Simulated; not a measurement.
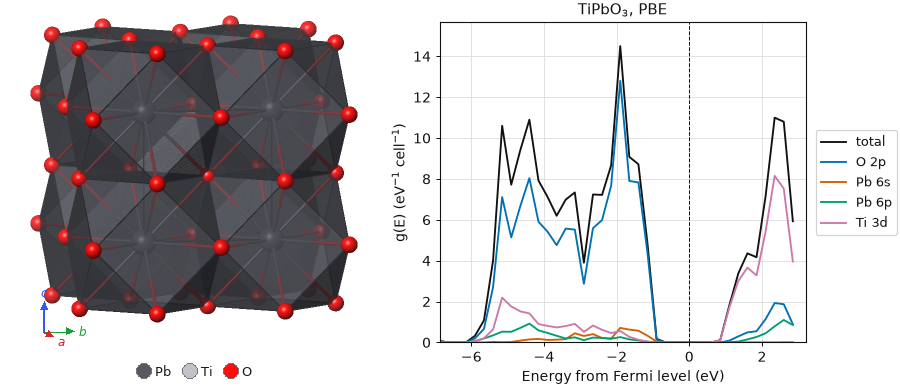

What does this figure show?

Density of states of TiPbO3, space group Pm-3m, 10 atoms in the cell, a database entry, rescaled, beside the structure. Computed with an electronic-structure code: DFT with PBE, PAW plane waves, no spin polarisation, 5×5×7 k mesh, 420 eV cutoff. Energies are counted from the Fermi level. The partial curves are projected on Löwdin-orthogonalised atomic shells.

There is a gap; over the k points computed it is 1.65 eV. By projected weight, the top eV of the valence band is O 2p (90 %); the bottom eV of the conduction band is Ti 3d (85 %). The gap is of charge-transfer type, from anion p to metal d states. The upper group of valence states starts about 5.2 eV under the valence-band top (which lies at −0.7 eV on this axis), with a gap beneath it; it holds about 36 electrons a cell. The tallest peak in the window is at −1.9 eV; by projected weight it is O 2p (90 %).

Spin-orbit coupling is left out, which matters for Pb.

The run behind this (10 atoms in its input) took 51 s on one thread (processor not recorded). The program was a development build.
